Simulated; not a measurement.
System: AlCu₃, space group Fm-3m (No. 225).

Starting cell:
```
Al Cu
1.0
     0.00000    2.89070    2.89070
     2.89070    0.00000    2.89070
     2.89070    2.89070    0.00000
Al Cu
1 3
Direct
  0.00000 0.00000 0.00000
  0.50000 0.50000 0.50000
  0.25000 0.25000 0.25000
  0.75000 0.75000 0.75000
```

Computed with an electronic-structure code: volume, enthalpy and cell of a crystal along a series of hydrostatic pressures at zero temperature, keeping its symmetry; changes are against the given cell; the k mesh follows the cell and the gap; plane waves with PAW datasets, Γ-centred k mesh; energies extrapolated to zero smearing. Level: r2SCAN, no spin polarisation.

wave cutoff 500 eV; occupations Gaussian; k mesh at zero pressure 12×12×12; smearing width at zero pressure 0.1 eV.

The change of b equals the change of a; the change of c equals the change of a.

Predict the volume change, change of a and enthalpy change against applied pressure. The applied pressure takes the values −2, 0, 2, 5, 10, 20, 40 GPa.

The volume change falls from 1.38 % at applied pressure −2 GPa to −16.11 % at 40 GPa. The change of a falls from 0.46 % at applied pressure −2 GPa to −5.69 % at 40 GPa. The enthalpy change rises from −0.15 eV/atom at applied pressure −2 GPa to 2.74 eV/atom at 40 GPa. The solid is metallic at every point.

```tsv
applied pressure (GPa)	volume change (%)	change of a (%)	enthalpy change (eV/atom)
-2	1.38	0.46	-0.15
0	0.00	0.00	0.00
2	-1.28	-0.43	0.15
5	-3.05	-1.03	0.37
10	-5.61	-1.91	0.73
20	-9.86	-3.40	1.43
40	-16.11	-5.69	2.74
```

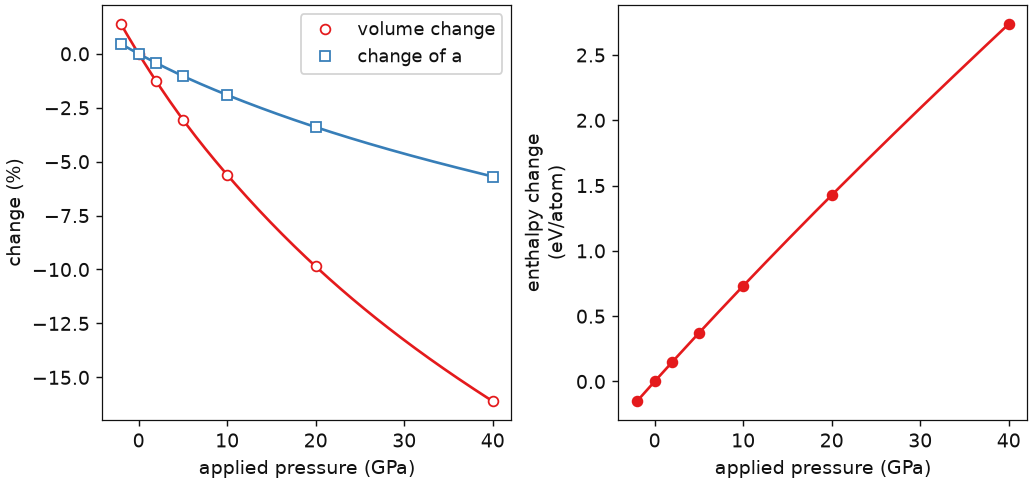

Timing: 7 timed runs behind this (inputs of 4 atoms) needed 40 to 68 s of wall time each (median 58 s), on one thread of Arm Neoverse V2 or Intel Xeon Platinum 8259CL (Skylake/Cascade Lake). For example: r2SCAN cell relaxation, 66 s. Launch command: `dft run input.yaml --threads 1 --pin off --max-ram 2560MiB --backend cpu --events-out ev --progress --plain --runs-dir out`. The hosts were shared with other jobs. The program was a development build.
